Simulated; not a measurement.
AlN

Input file:

```
crystal:
  lattice:
    - [0.0, 2.1839935596, 2.1839935596]
    - [2.1839935596, 0.0, 2.1839935596]
    - [2.1839935596, 2.1839935596, 0.0]
  atoms:
    - { symbol: Al, position: [0.0, 0.0, 0.0] }
    - { symbol: "N", position: [0.75, 0.75, 0.75] }
basis:
  ecutwfc: 420
kpoints:
  mp_grid: { grid: [10, 10, 10] }
hamiltonian:
  xc: pbesol
scf:
  occupations: { method: gaussian, width: 0.02 }
output:
  forces: true
  stress: true
  eigenvalues: true
  write_density: true
  write_potential: true
  elf: true
  volumetric_format: npy
relax:
  adjacent_minimum: "off"
  f_tol: 0.005
  max_steps: 80
  cell: { stress_tol: 0.05 }
```

Launched as:

```sh
dft run input.yaml --threads 4 --pin off --max-ram 11264MiB --backend cpu --events-out ev --progress --plain --runs-dir out
```

Below, planes, directions and counts refer to the conventional cell (a = 4.38 Å, b = 4.38 Å, c = 4.38 Å, α = 90.00°, β = 90.00°, γ = 90.00°).

The fields are those of the relaxed geometry.

Space group F-43m; a structure from a database of computed crystals, not necessarily the ambient phase.

Computed with DFT PBEsol, scalar-relativistic, plane waves, PAW.

### What will maps of the valence pseudo-density and electron localisation function show?

Al–N (1.90 Å): ρ is about 0.68 e/Å³ halfway; the ELF peaks at about 0.90 in the valence shell of N, 0.8 Å from its nucleus, and is about 0.85 at the midpoint.

### Does the calculation give a band gap?

It is gapped, with a Kohn–Sham gap of 3.2 eV on the k-point mesh, an upper bound to the gap of this method.

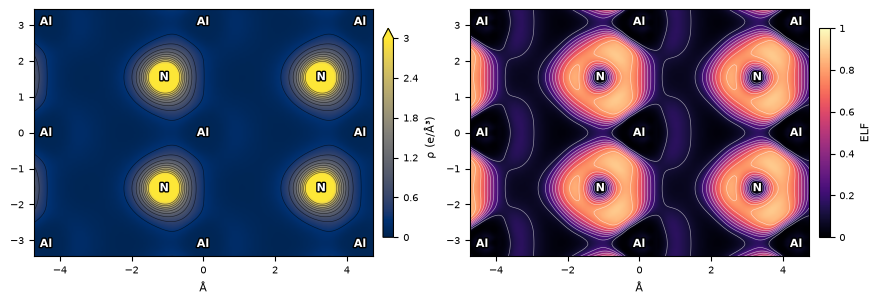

Computed valence pseudo-density and electron localisation function on the (101) plane of the conventional cell, in this order. 

Core electrons are frozen (PAW), and the valence fields are smoothed inside the atomic spheres.

Timing: a run of the PBEsol cell relaxation behind this (2 atoms in its input) took 0.61 s on 4 threads of AMD EPYC 9R45 (Zen 5), with a peak memory of 0.37 GiB. The host was shared, and the program was a development build.
